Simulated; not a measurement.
# Geometry relaxation of Si$_{4}$C$_{4}$N (part 1 of 4)

- system: Si$_{4}$C$_{4}$N (slab, 9 atoms in the cell)
- method: DFT LDA, scalar-relativistic, plane waves, PAW, PAW set soft_1, spin-polarised

The structure derives from an entry of the Crystallography Open Database. The input holds or restrains some coordinates. Forces given for the steps count only the free coordinates. Figures and captions count atoms from 1; the log counts them from 0 in places.

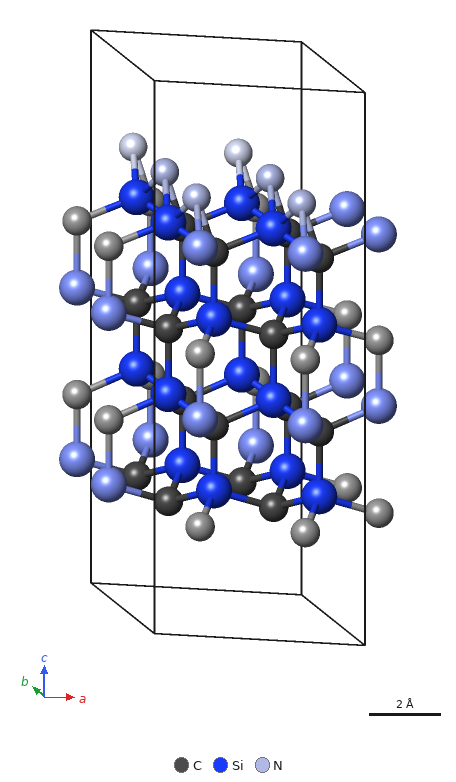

The starting structure (ball-and-stick view of the 2 × 2 repeat of the cell, with the vacuum cut short, seen slightly off an axis; neighbours outside the cell are drawn fainter). An atom can appear more than once, as a periodic image.

Key numbers:

```csv
quantity,value
outcome,converged under the restraints of the input
electrons treated,37
free energy,−3776.7589 eV
"work function, top face",6.86 eV
"work function, bottom face",6.31 eV
Fermi energy,1.168 eV
gap on the k-point mesh,none (metallic)
net moment of the cell,0.92 μB
integrated absolute moment,0.94 μB
final volume,191.22 Å³
work function (upper face),6.86 eV
"largest force (length of the vector) at the end, held atoms and coordinates included",4.227 eV/Å
hardware,"1 thread of Arm Neoverse V2, 24 GiB of memory available, shared host"
wall time,3.5 min
peak memory,0.62 GiB
```

Remarks:

The program warns: the PAW datasets were made with another functional.

The input:
```yaml
crystal:
  lattice:
    - [3.0563072981, 0.0, 0.0]
    - [-1.5281536491, 2.646839762, 0.0]
    - [0.0, 0.0, 23.6379955727]
  atoms:
    - { symbol: C, position: [0.3333333333, 0.6666666667, 0.1692190858] }
    - { symbol: Si, position: [0.6666666667, 0.3333333333, 0.19557738] }
    - { symbol: C, position: [0.6666666667, 0.3333333333, 0.2753264155] }
    - { symbol: Si, position: [0.3333333333, 0.6666666667, 0.3016847098] }
    - { symbol: C, position: [0.3333333333, 0.6666666667, 0.3826346385] }
    - { symbol: Si, position: [0.6666666667, 0.3333333333, 0.4074695388] }
    - { symbol: C, position: [0.6666666667, 0.3333333333, 0.4898182627] }
    - { symbol: Si, position: [0.3333333333, 0.6666666667, 0.5134951284] }
    - { symbol: "N", position: [0.5, 1.3333333333, 0.5559408124], spin: 3.0 }
basis:
  ecutwfc: 420
kpoints:
  mp_grid: { grid: [9, 9, 1] }
hamiltonian:
  xc: lda
  pseudopotentials: { kind: paw, paw: { folder: soft_1 } }
scf:
  occupations: { method: gaussian, width: 0.05 }
output:
  forces: true
  eigenvalues: true
  populations: true
magnetization:
  spin_polarized: true
relax:
  adjacent_minimum: "off"
  f_tol: 0.025
  max_steps: 16
  constraints: [{ sites: [0, 1, 2, 3, 4, 5, 6, 7] }, { sites: [8], fix: xy }]
efield:
  axis: 3
  dipole_correction: true
  ramp_width: 0.04
```

Command:
```bash
dft run input.yaml --threads 1 --pin off --max-ram 3072MiB --backend cpu --events-out ev --progress --plain --runs-dir out
```

What the program printed:
```
Warning: [file] the record states the generating functional pbe (its physics header spells it `PBE`), which answers neither for hamiltonian.xc's functional nor for the lda family's — results may be inconsistent (PPs are generated against a specific XC)
Warning: [file] the record states the generating functional pbe (its physics header spells it `PBE`), which answers neither for hamiltonian.xc's functional nor for the lda family's — results may be inconsistent (PPs are generated against a specific XC)
Warning: [file] the record states the generating functional pbe (its physics header spells it `PBE`), which answers neither for hamiltonian.xc's functional nor for the lda family's — results may be inconsistent (PPs are generated against a specific XC)
Engine: dft, aarch64-unknown-linux-gnu
Pseudopotentials: kind: paw
Pseudopotential: C, paw, valence charge 4, recommended cutoff 420 eV (normal), [file]
Pseudopotential: Si, paw, valence charge 4, recommended cutoff 420 eV (normal), [file]
Pseudopotential: N, paw, valence charge 5, recommended cutoff 420 eV (normal), [file]
Functional definition: SPW92
  exchange = slater_x
  correlation = pw_c
Crystal: 9 atoms, lattice volume = 191.221 Å³
Basis set: ecut = 420 eV, 3703 PW (Γ)
Bands: 29, of which v1, the nominal top of the filled ones, is band 19 counted from 1 (18 counted from 0)
Symmetry: 1 space group operations
k-points: 41 of 81 (time reversal used)
Non-local potential: C, projectors of the file, l = 0: 2, l = 1: 2, l = 2: 1
Non-local potential: Si, projectors of the file, l = 0: 2, l = 1: 2, l = 2: 1
Non-local potential: N, projectors of the file, l = 0: 2, l = 1: 2, l = 2: 1
PAW form: soft (Blöchl's): semilocal exchange-correlation on the pseudo side does not see the compensation charge
PAW frozen core: C, regenerated for the run's functional, and the local potential with it (the file was generated under x = pbe(κ = 0.804, μ = 0.2195149727645171), c = pbe(β = 0.06672455060314922))
PAW frozen core: Si, regenerated for the run's functional, and the local potential with it (the file was generated under x = pbe(κ = 0.804, μ = 0.2195149727645171), c = pbe(β = 0.06672455060314922))
PAW frozen core: N, regenerated for the run's functional, and the local potential with it (the file was generated under x = pbe(κ = 0.804, μ = 0.2195149727645171), c = pbe(β = 0.06672455060314922))
PAW one-centre angular grid: C, 110 points (default); XC on 64 Gauss nodes
PAW one-centre angular grid: Si, 110 points (default); XC on 64 Gauss nodes
PAW one-centre angular grid: N, 110 points (default); XC on 64 Gauss nodes
Initial density: superposition of atomic densities (neutral atoms: chi_scale 0, normalization atom)
Starting moments: Σ|m| = 3 μB on 1 of 9 sites
Initial wavefunctions: pseudopotential atomic-orbital guess
Functional: x = slater, c = lda
```
